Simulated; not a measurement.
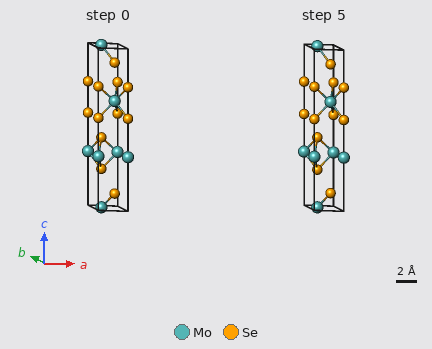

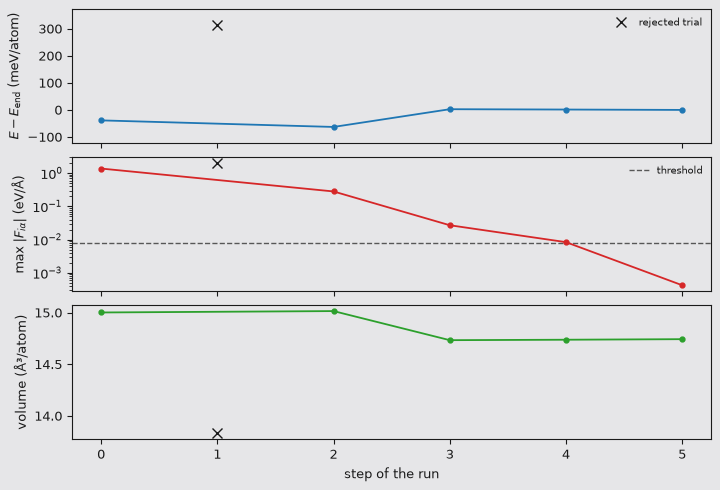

First and last geometry of a relaxation of crystalline MoSe$_{2}$ (set up in R3m), with the history of the run. Style: ball-and-stick. Shown: the conventional cell (3 times the calculation's cell), slightly off an axis. Lengths and directions refer to the drawn axes.

Case: relaxed at 40 GPa.

All numbers below come from DFT PBEsol, scalar-relativistic, plane waves, PAW. (plane-wave cutoff 420 eV; k-point mesh 18 × 18 × 18; occupations gaussian; smearing width 0.1 eV; target pressure 40 GPa; no spin polarisation; cell and atoms relaxed; force threshold 0.008 eV/Å; at most 50 steps)

> What do the curves and the structures tell?

The run was cut off at its time limit before it had confirmed the relaxation, so the last structure need not be the relaxed one. The energy rises by 38.7 meV per atom in 4 accepted moves (5 points after the start). With the target pressure of 40 GPa, the enthalpy E + pV changes by −25.9 meV per atom. Largest force component: 1.4 eV/Å at the start, 0.00043 eV/Å at the end. The pressure goes from 41.81 to 40.00 GPa. The line search rejected the trial step at point 1 of the run, counted from 0. The largest move relative to the cell is that of a Se atom, 0.061 Å along +c. By element the largest moves are Se 0.061 Å, Mo 0.003 Å. Cell: a = b 3.047 → 3.033 Å (−0.5 %), c 16.790 → 16.660 Å (−0.8 %). Volume −1.7 %. Among the contacts that change: Mo–Se 2.399 → 2.427 Å, Mo–Mo 3.047 → 3.033 Å. The space group stays R3m (No. 160).

| step | E − E(0), meV/atom | largest force component, eV/Å | pressure, GPa | volume, Å³/atom | note |
| --- | --- | --- | --- | --- | --- |
| 0 | 0.00 | 1.3856 | 41.81 | 15.002 |  |
| 1 | 352.41 | 2.0378 | 53.02 | 13.831 | rejected |
| 2 | -24.28 | 0.2832 | 34.49 | 15.015 |  |
| 3 | 41.30 | 0.0272 | 40.02 | 14.734 |  |
| 4 | 40.05 | 0.0084 | 40.04 | 14.738 |  |
| 5 | 38.67 | 0.0004 | 40.00 | 14.743 |  |

The run behind this (3 atoms in its input) was stopped at its time limit after 2.8 min of wall time on one thread (processor not recorded). The program was a development build.
